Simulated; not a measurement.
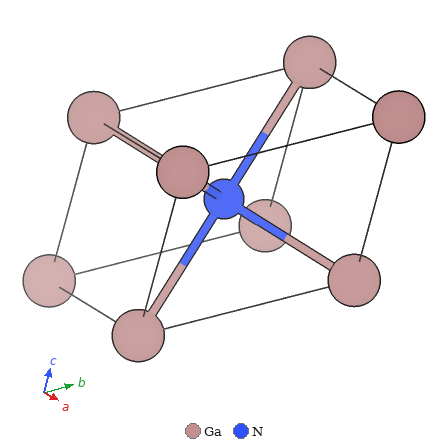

System: GaN, space group Fm-3m (No. 225). The picture shows the cell.

Structure:
```yaml
crystal:
  lattice:
    - [0.00000, 2.13524, 2.13524]
    - [2.13524, 0.00000, 2.13524]
    - [2.13524, 2.13524, 0.00000]
  atoms:
    - { symbol: Ga, position: [0.00000, 0.00000, 0.00000] }
    - { symbol: N, position: [0.50000, 0.50000, 0.50000] }
```

Method: homogeneous strain of a crystal along one Voigt pattern with engineering shear, fractional coordinates fixed, by plane-wave density functional theory with PAW datasets, free energies less that of the undisturbed cell, pressure positive in compression; scalar-relativistic. Level: PBE, no spin polarisation.

```tsv
setting	value
wave cutoff	420 eV
k mesh	14×14×14
occupations	Gaussian
smearing width	0.05 eV
k shift	(0, 0, 0) (mesh steps)
start	as given
strain pattern	(0, 0, 0, 1, 0, 0) (xx yy zz yz xz xy with engineering shear)
```

The points at strain −0.045, −0.015, 0.03 and 0.06 follow from computed ones by symmetry.

Describe the result: the energy change, tensile stress summed over the strain pattern and pressure against strain. The strain takes the values −0.0600, −0.0450, −0.0300, −0.0150, 0.0000, 0.0150, 0.0300, 0.0375, 0.0450, 0.0525, 0.0600.

The energy rises on both sides of the starting structure, which is therefore the lowest of these points. The energy change is 22.41 meV/atom at strain −0.0600 and 22.41 meV/atom at 0.0600; the lowest computed point is at strain 0.0000 (0.00 meV/atom), in a single well. The tensile stress summed over the strain pattern rises from −12.3 GPa at strain −0.0600 to 12.3 GPa at 0.0600, and changes sign near 0.000. The pressure goes from 0.037 GPa at strain −0.0600 to 0.037 GPa at 0.0600, not monotonically, with a low of −0.331 GPa at 0.0000, and changes sign near −0.057 and 0.057. The slope of stress against strain at the start, which at zero pressure is the clamped-ion constant C44, is 205 GPa.

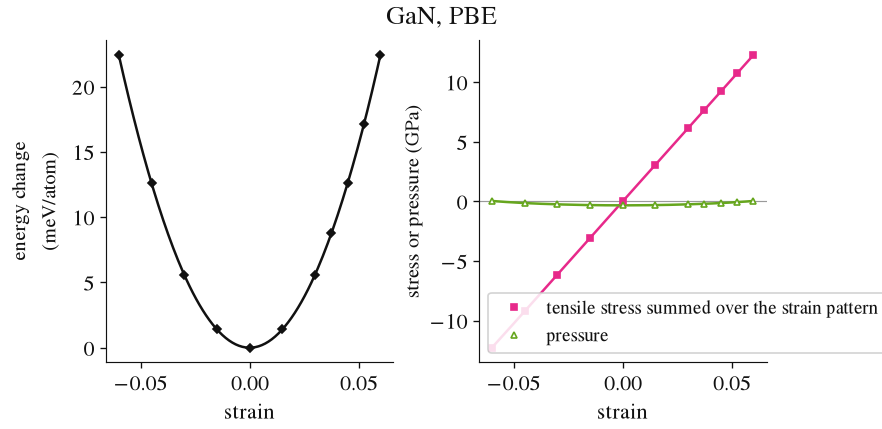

Limits of the calculation: gap closes along the scan on a mesh chosen for the insulator; reference crystal is not relaxed.

Run times: 7 of the runs behind this (PBE single point; inputs of 2 atoms) took 2.2 to 8.4 s of wall time each (median 6.8 s), on one thread (processor not recorded). The program was a development build.
